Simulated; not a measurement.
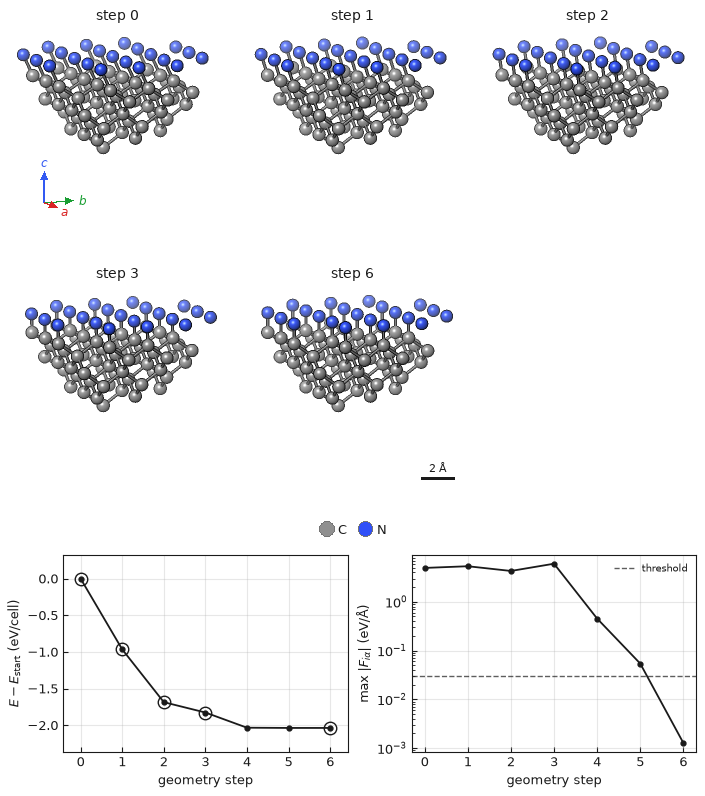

Frames of a constrained relaxation of a slab of composition C10N (cut from the Fd-3m phase), marked on the history of the run. Style: ball-and-stick. Shown: the atoms within 5.8 Å of the atom that moves most (axes of the 2 × 3 repeat of the cell, outlined in the plane, without the vacuum), slightly off an axis.

Case: N put at a bridge C-C site. The slab is the (1 0 0) face of C with N on it. 5 atoms are held fixed.

Theory: DFT PBEsol, scalar-relativistic, plane waves, PAW. (plane-wave cutoff 420 eV; k-point mesh 11 × 11 × 1; occupations gaussian; smearing width 0.05 eV; collinear spin; dipole correction; atoms relaxed in a fixed cell; force threshold 0.03 eV/Å; at most 70 steps)

Q: What happens along the run?

A: The N atom moves most: 0.63 Å within the plane. Largest moves by element: N 0.63 Å, C 0.07 Å. The lattice vectors keep their values. Near-neighbour distances that change, for instance: C–N 1.480 → 1.243 Å, C–C 1.481 → 1.529 Å, C–C 1.559 → 1.543 Å, C–C 1.532 → 1.538 Å. Among the angles between lasting bonds that change: C–C–N 96.8° → 124.7°, C–C–N 147.1° → 124.7°, C–C–C 116.1° → 110.5°. The energy falls by 2.037 eV per cell of the calculation in 6 geometry steps. Largest force component left free by the constraints: 4.9 eV/Å at the start, 0.0013 eV/Å at the end. The program noted that the starting moments weren't kept. The run took 4.9 min on 2 threads of Arm Neoverse V2, with other jobs on the host, peak memory 0.62 GiB. From step 0 to 1: the N atom moves most (0.19 Å), energy −0.965 eV per cell of the calculation. From step 1 to 2: the N atom moves most (0.19 Å), energy −0.720 eV per cell of the calculation. From step 2 to 3: the N atom moves most (0.19 Å), energy −0.141 eV per cell of the calculation. From step 3 to 6: the N atom moves most (0.11 Å), energy −0.210 eV per cell of the calculation.

| step | E − E(0), meV/atom | largest force component, eV/Å |
| --- | --- | --- |
| 0 | 0.00 | 4.9466 |
| 1 | -87.73 | 5.3569 |
| 2 | -153.18 | 4.2865 |
| 3 | -166.01 | 6.0363 |
| 4 | -184.85 | 0.4530 |
| 5 | -185.13 | 0.0542 |
| 6 | -185.14 | 0.0013 |

Limits of the set-up: the periodic images lie only 2.5 Å apart, so the values are limited by the cell's size.
